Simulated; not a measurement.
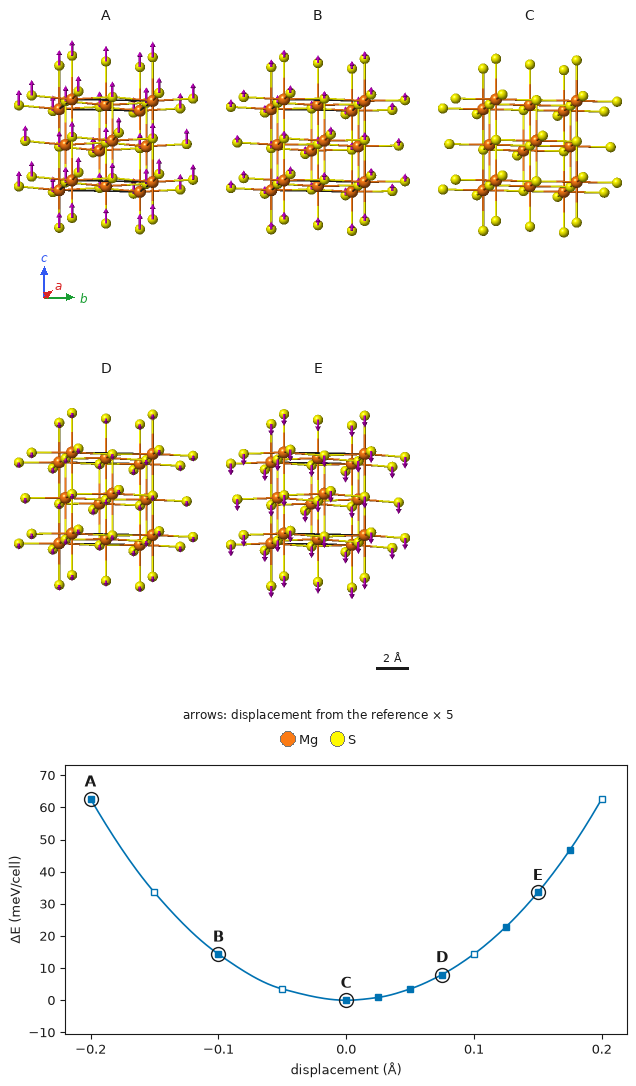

Energy scan for a crystal of MgS (Fm-3m), in which the whole S sublattice is shifted rigidly, towards the nearest copy of atom 1 (Mg) at 2.602 Å, all else fixed. The lettered frames are marked on the plot. Hollow markers are points alike by symmetry, not computed again. Style: ball-and-stick. Shown: the conventional cell (4 times the calculation's cell), along the a axis, with a slight tilt. Purple arrows: displacements from the reference. Lengths and directions refer to the drawn axes.

Level of theory: DFT PBEsol, scalar-relativistic, plane waves, PAW. Settings: plane-wave cutoff 420 eV; k-point mesh 8 × 8 × 8; occupations gaussian; smearing width 0.05 eV; no spin polarisation. Energies (free energies at the smearing named) are counted from the cell as listed in its source, which wasn't relaxed.

### What does the scan show?

Of the computed points the lowest is at the displacement 0.00 Å, 0.0 meV/cell. The end points stand at 62.6 meV/cell (−0.20 Å) and 62.6 meV/cell (0.20 Å). A fit over the points gives a curvature at zero of about 2.8 eV/Å² per cell. The well is symmetric. At the highest point the shortest interatomic distance is 2.40 Å, against 2.60 Å in the reference. The distortion takes the space group from Fm-3m to I4mm.

Cost: 9 of the runs behind this (PBEsol single point; inputs of 2 atoms) needed 1.6 to 5.2 s of wall time each (median 3.7 s), on one thread of Arm Neoverse N1. Launch command: `dft run input.yaml --threads 1 --pin off --max-ram 2560MiB --backend cpu --events-out ev --progress --plain --runs-dir out`. The hosts were shared with other jobs. The program was a development build.
